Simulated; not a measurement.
## Two runs on BaTiO₃

System: BaTiO₃ (Cm, 5 atoms in the cell).
Method of the first run: DFT, PBE, plane waves, PAW, no spin polarisation.

The structure derives from an entry of the Crystallography Open Database. Text and figures count atoms from 1; the logs count them from 0 in places.

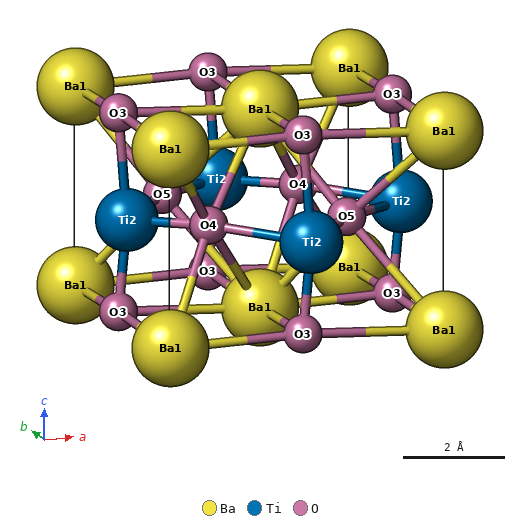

Fig. 1: The structure as given in the input (ball-and-stick view of the cell 2 times as large as that of the calculation, set on its symmetry axes, seen slightly off an axis; atoms are numbered from 1 in the order of the input). An atom can appear more than once, as a periodic image.

### Input, the first run
```yaml
crystal:
  lattice:
    - [2.9489628118, 1.6529946342, 2.356300394]
    - [-2.9489628118, 1.6529946342, 2.356300394]
    - [0.0, -3.3059892684, 2.356300394]
  atoms:
    - { symbol: Ba, position: [0.0049545205, 0.0049545205, 0.0049545205] }
    - { symbol: Ti, position: [0.5191875227, 0.5191875227, 0.5191875227] }
    - { symbol: O, position: [0.4883938465, 0.4883938465, 0.9777702638] }
    - { symbol: O, position: [0.4883938465, 0.9777702638, 0.4883938465] }
    - { symbol: O, position: [0.9777702638, 0.4883938465, 0.4883938465] }
basis:
  ecutwfc: 420
kpoints:
  mp_grid: { grid: [6, 6, 6], shift: [0.5, 0.5, 0.5] }
hamiltonian:
  xc: pbe
scf:
  occupations: { method: gaussian, width: 0.05 }
output:
  forces: true
  eigenvalues: true
  stress: true
```

Command:
```bash
dft run input.yaml --threads 1 --pin off --max-ram 2560MiB --backend cpu --events-out ev --progress --plain --runs-dir out
```

Hardware: 1 thread of Arm Neoverse V2, 24 GiB of memory available, shared host.

### Output, shortened to warnings, some set-up lines, iterations and results (the first run)
```
Basis set: ecut = 420 eV, 1353 PW (Γ), exchange–correlation on 60×60×60 points (8 copies of the dense FFT grid, shifted against one another)
Symmetry: 2 space group operations
k-points: 63 of 216 (time reversal used)
Initial density: superposition of atomic densities (neutral atoms: chi_scale 0, normalization atom), corrected by the library's trained network
[...]
SCF iter   1: F=—  HF=-10159.578296 eV  |F-HF|=—  |Δ(HF+E_count)|=         —  Δρ=1.48e-3  dr2=1.06e-3  ethr=1.77e-3  ⟨swp⟩=6.0  Hψ=7848  notcnv=0
SCF iter   2: F=—  HF=-10159.578765 eV  |F-HF|=—  |Δ(HF+E_count)|=   4.69e-4  Δρ=7.16e-4  dr2=2.41e-4  ethr=2.64e-6  ⟨swp⟩=2.0  Hψ=3233  notcnv=0
SCF iter   3: F=—  HF=-10159.578991 eV  |F-HF|=—  |Δ(HF+E_count)|=   2.26e-4  Δρ=1.14e-4  dr2=1.09e-5  ethr=6.03e-7  ⟨swp⟩=2.9  Hψ=2780  notcnv=0
SCF iter   4: F=—  HF=-10159.579189 eV  |F-HF|=—  |Δ(HF+E_count)|=   1.98e-4  Δρ=3.19e-5  dr2=6.12e-7  ethr=2.72e-8  ⟨swp⟩=2.1  Hψ=2602  notcnv=0
SCF iter   5: F=-10159.579189 eV  HF=-10159.579189 eV  |F-HF|=1.49e-8  |Δ(HF+E_count)|=   2.40e-7  Δρ=7.42e-6  dr2=3.19e-8  ethr=1.53e-9  ⟨swp⟩=2.6  Hψ=2733  notcnv=0
SCF iter   6: F=-10159.579189 eV  HF=-10159.579189 eV  |F-HF|=1.34e-9  |Δ(HF+E_count)|=  6.24e-10  Δρ=2.38e-6  dr2=2.01e-9  ethr=7.97e-11  ⟨swp⟩=6.5  Hψ=7676  notcnv=0
SCF 1 converged in 6 iterations: F = -10159.579189 eV  dr2 = 2.01e-9
SCF converged after 6 iterations
Free energy (F): -10159.579189 eV
Harris-Foulkes:  -10159.579189 eV  (|F-HF|=1.34e-9)
Internal energy: -10159.579189 eV  (E = F + TS)
E sigma→0 (E₀):  -10159.579189 eV
Fermi energy:    10.485395 eV
--- Per-component energies (eV) ---
  E_band       = -179.047137
  E_kinetic    = 965.438503
  E_local      = -2216.799900  (includes V_loc(G=0)·N_el)
  E_nonlocal   = 203.696436
  E_hartree    = 860.730651
  E_xc         = -489.956509
  E_vxc        = -544.027174  (∫ρ·V_xc dr)
  E_paw        = -6744.292043  (= ΣΔE_a)
  E_vpaw       = -308.824904  (= ΣTr[D̂ρ^β])
  E_aug_tail   = 0.007439  (compensation charges beyond the density's cutoff)
  E_ewald      = -2738.403767
  E_smearing   = -0.000000  (= −TS)
  E_closure    = 0.000000  (closes the sum)
  Σ components = -10159.579189   (vs F -10159.579189, Δ=0.00e0)
--- Forces (eV/Å), atoms counted from 1 ---
  atom   1  Ba     0.00000000     0.00140064     0.02320150
  atom   2  Ti     0.00000000     0.13293564     0.29745882
  atom   3  O      0.00000000     0.10489221    -0.05059438
  atom   4  O      0.30723983    -0.11961542    -0.13504234
  atom   5  O     -0.30723983    -0.11961542    -0.13504234
  max |Σ_I F_I| component: 1.88e-5 eV/Å
--- Stress (GPa, compression-positive) ---
       -8.222174       0.000000       0.000000
        0.000000      -2.592058       0.328873
        0.000000       0.328872      -2.110794
  P = ⅓ Tr σ = -4.3083 GPa (-43.083 kbar)
```

The second run used a changed input.

### The two runs side by side

| quantity | the first run | the second run |
| --- | --- | --- |
| outcome | converged | converged |
| free energy per atom (eV) | −2031.9158 | −2031.9159 |
| gap on the mesh (eV) | 2.57 | 2.47 |
| pressure (GPa) | −4.31 | −4.31 |
| largest force (eV/Å) | 0.356 | 0.356 |
| SCF iterations | 6 | 6 |
| irreducible k-points | 63 | 68 |
| plane waves at Γ | 1353 | 1353 |
| wall time (shared host) | 9.5 s | 10 s |

What was changed in the input?

The change (lines with − go, lines with + come):
```diff
-  mp_grid: { grid: [6, 6, 6], shift: [0.5, 0.5, 0.5] }
+  mp_grid: { grid: [6, 6, 6] }
```

The free energy of the second run is 0.03 meV per atom lower, which measures how much it depends on this numerical setting. The gap on the mesh goes from 2.57 to 2.47 eV. The number of SCF iterations is the same. The irreducible k-points go from 63 to 68.

### Output, shortened to warnings, some set-up lines, iterations and results (the second run)
```
Basis set: ecut = 420 eV, 1353 PW (Γ), exchange–correlation on 60×60×60 points (8 copies of the dense FFT grid, shifted against one another)
Symmetry: 2 space group operations
k-points: 68 of 216 (time reversal used)
Initial density: superposition of atomic densities (neutral atoms: chi_scale 0, normalization atom), corrected by the library's trained network
[...]
SCF iter   1: F=—  HF=-10159.578440 eV  |F-HF|=—  |Δ(HF+E_count)|=         —  Δρ=1.48e-3  dr2=1.06e-3  ethr=1.77e-3  ⟨swp⟩=6.1  Hψ=8497  notcnv=0
SCF iter   2: F=—  HF=-10159.578907 eV  |F-HF|=—  |Δ(HF+E_count)|=   4.68e-4  Δρ=7.24e-4  dr2=2.52e-4  ethr=2.65e-6  ⟨swp⟩=2.0  Hψ=3504  notcnv=0
SCF iter   3: F=—  HF=-10159.579132 eV  |F-HF|=—  |Δ(HF+E_count)|=   2.24e-4  Δρ=1.10e-4  dr2=1.01e-5  ethr=6.30e-7  ⟨swp⟩=2.9  Hψ=2984  notcnv=0
SCF iter   4: F=—  HF=-10159.579330 eV  |F-HF|=—  |Δ(HF+E_count)|=   1.98e-4  Δρ=3.10e-5  dr2=5.41e-7  ethr=2.53e-8  ⟨swp⟩=2.1  Hψ=2824  notcnv=0
SCF iter   5: F=-10159.579330 eV  HF=-10159.579330 eV  |F-HF|=1.02e-8  |Δ(HF+E_count)|=   2.44e-7  Δρ=6.85e-6  dr2=2.56e-8  ethr=1.35e-9  ⟨swp⟩=2.4  Hψ=2905  notcnv=0
SCF iter   6: F=-10159.579330 eV  HF=-10159.579330 eV  |F-HF|=1.20e-9  |Δ(HF+E_count)|=  4.09e-10  Δρ=2.30e-6  dr2=1.93e-9  ethr=6.41e-11  ⟨swp⟩=6.5  Hψ=8035  notcnv=0
SCF 1 converged in 6 iterations: F = -10159.579330 eV  dr2 = 1.93e-9
SCF converged after 6 iterations
Free energy (F): -10159.579330 eV
Harris-Foulkes:  -10159.579330 eV  (|F-HF|=1.20e-9)
Internal energy: -10159.579330 eV  (E = F + TS)
E sigma→0 (E₀):  -10159.579330 eV
Fermi energy:    10.510095 eV
--- Per-component energies (eV) ---
  E_band       = -179.046805
  E_kinetic    = 965.438541
  E_local      = -2216.800429  (includes V_loc(G=0)·N_el)
  E_nonlocal   = 203.696090
  E_hartree    = 860.731145
  E_xc         = -489.956482
  E_vxc        = -544.027153  (∫ρ·V_xc dr)
  E_paw        = -6744.291868  (= ΣΔE_a)
  E_vpaw       = -308.824815  (= ΣTr[D̂ρ^β])
  E_aug_tail   = 0.007439  (compensation charges beyond the density's cutoff)
  E_ewald      = -2738.403767
  E_smearing   = -0.000000  (= −TS)
  E_closure    = 0.000000  (closes the sum)
  Σ components = -10159.579330   (vs F -10159.579330, Δ=0.00e0)
--- Forces (eV/Å), atoms counted from 1 ---
  atom   1  Ba     0.00000000     0.00135350     0.02324387
  atom   2  Ti     0.00000000     0.13314624     0.29668864
  atom   3  O      0.00000000     0.10422095    -0.05035823
  atom   4  O      0.30674771    -0.11936113    -0.13479552
  atom   5  O     -0.30674771    -0.11936113    -0.13479552
  max |Σ_I F_I| component: 1.68e-5 eV/Å
--- Stress (GPa, compression-positive) ---
       -8.223372       0.000000       0.000000
        0.000000      -2.593138       0.328818
        0.000000       0.328818      -2.112909
  P = ⅓ Tr σ = -4.3098 GPa (-43.098 kbar)
```
